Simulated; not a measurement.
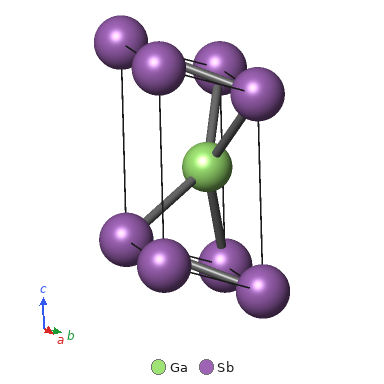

System: GaSb, space group I-4m2 (No. 119). The picture shows the cell.

Starting cell:
```
CELL_PARAMETERS angstrom
-2.76573 2.76573 1.58109
2.76573 -2.76573 1.58109
2.76573 2.76573 -1.58109
ATOMIC_POSITIONS crystal
Ga 0.25000 0.75000 0.50000
Sb 0.00000 0.00000 0.00000
```

How it was computed, with an electronic-structure code: homogeneous strain of a crystal along one Voigt pattern with engineering shear, fractional coordinates fixed, by plane-wave density functional theory with PAW datasets, free energies less that of the undisturbed cell, pressure positive in compression; scalar-relativistic. Level: PBE, no spin polarisation.

- wave cutoff: 420 eV
- k mesh: 22×22×22
- occupations: Gaussian
- smearing width: 0.15 eV
- k shift: (0, 0, 0) (mesh steps)
- start: relaxed
- strain pattern: (1, 1, 0, 0, 0, 0) (xx yy zz yz xz xy with engineering shear)

Describe the result: the energy change, tensile stress summed over the strain pattern and pressure against strain. The strain takes the values −0.1500, −0.0750, 0.0000, 0.0375, 0.1125, 0.1500.

The energy rises on both sides of the starting structure, which is therefore the lowest of these points. The energy change is 750 meV/atom at strain −0.1500 and 258 meV/atom at 0.1500; the lowest computed point is at strain 0.0000 (0 meV/atom). The tensile stress summed over the strain pattern rises from −101 GPa at strain −0.1500 to 15 GPa at 0.1500, and changes sign near 0.000. The pressure falls from 42.0 GPa at strain −0.1500 to −6.7 GPa at 0.1500, and changes sign near 0.000.

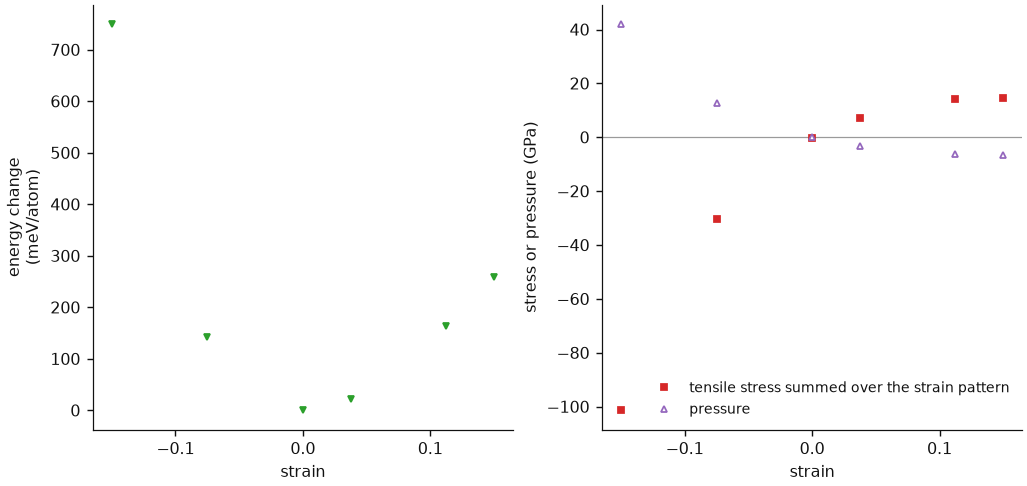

Time and hardware: 6 of the runs behind this (PBE single point; inputs of 2 atoms) needed 23 to 54 s of wall time each (median 44 s), on one thread of Intel Xeon 6975P-C (Granite Rapids). Launch command: `dft run input.yaml --threads 1 --pin off --max-ram 2560MiB --backend cpu --events-out ev --progress --plain --runs-dir out`. The hosts were shared, and the program was a development build.
